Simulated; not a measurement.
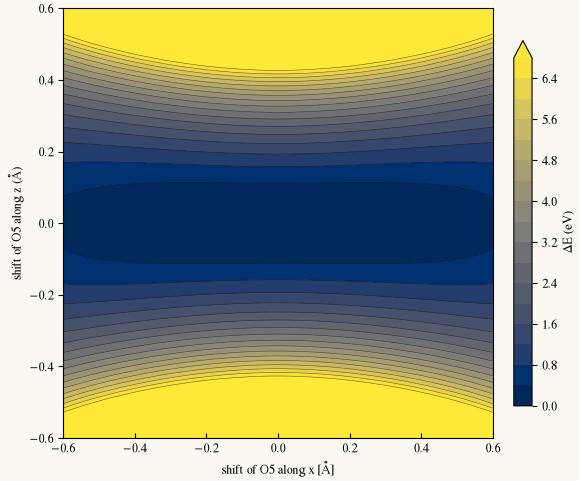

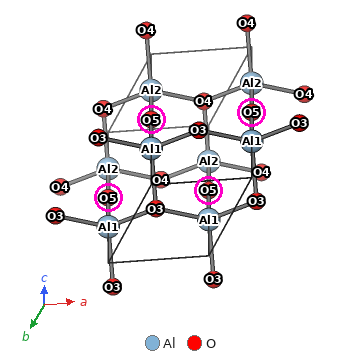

Energy landscape of Al₂O₃ (P-3m1, No. 164; 5 atoms in the cell). Atom O5 is moved over a plane while all other atoms and the cell stay fixed (its periodic images move with it) (x along [1 0 0], y along [1 2 0], z along [0 0 1] of the conventional cell). First axis: shift of O5 along x. Second axis: shift of O5 along z. Grid: 5 × 5 points; 9 points were computed and 16 follow by symmetry. Points are written as (first, second). All energies are given in eV per cell relative to the lowest grid point. The reference cell is the one listed in the database, not relaxed at this level. Computed with DFT LDA, scalar-relativistic, plane waves, PAW. Settings: cutoff 420 eV, k-mesh 12×12×4 in the order of the run's cell vectors, gaussian smearing 0.05 eV, no spin polarisation.

Drawn: filled contours, one colour for all values above the top of the scale. Between grid points the surface is interpolated. The second picture is the structure at the lowest point

Question: What does the map say about the system?

Answer: The lowest grid point is at (0.0 Å, 0.0 Å). The highest grid point, (0.0 Å, −0.6 Å), lies 20.3 eV above the lowest.
